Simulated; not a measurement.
```
Ga N
1.0
     3.99824    0.00000    0.00000
     0.00000    3.99824    0.00000
     0.00000    0.00000    3.99824
Ga N
4 4
Direct
  0.50000 0.00000 0.00000
  0.00000 0.50000 0.00000
  0.00000 0.00000 0.50000
  0.50000 0.50000 0.50000
  0.00000 0.00000 0.00000
  0.50000 0.50000 0.00000
  0.50000 0.00000 0.50000
  0.00000 0.50000 0.50000
```

Space group Fm-3m; computed pressure about 54 GPa in this cell.

Computed with DFT, PBEsol, PAW with the program's default frozen-core files, scalar-relativistic.

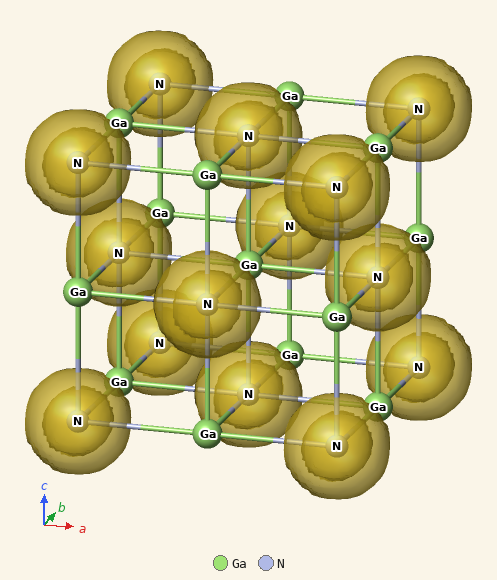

GaN. Isosurface of the ELF at 0.75 (yellow), seen at an oblique angle. Core shells and regions of very low density are left out. Sticks mark near contacts.

In a PAW calculation such maps are meaningful between the atoms, not at the nuclei.

Q: Describe the localisation domains.

A: At this value the surface marks out four regions wrapped around N (the valence shell of each), counted in one cell of 8 atoms. Regions shared between cells count once.

Values along some short contacts:
Ga–N (2.00 Å): the ELF peaks at about 0.80 in the valence shell of N, 0.6 Å from its nucleus, and is about 0.40 at the midpoint.

The run behind this (2 atoms in its input) took 2.5 s of wall time on one thread of Arm Neoverse V2, with a peak memory of 0.34 GiB. Launch command: `dft run input.yaml --threads 1 --pin off --max-ram 3072MiB --backend cpu --events-out ev --progress --plain --runs-dir out`. The host was shared, and the program was a development build.
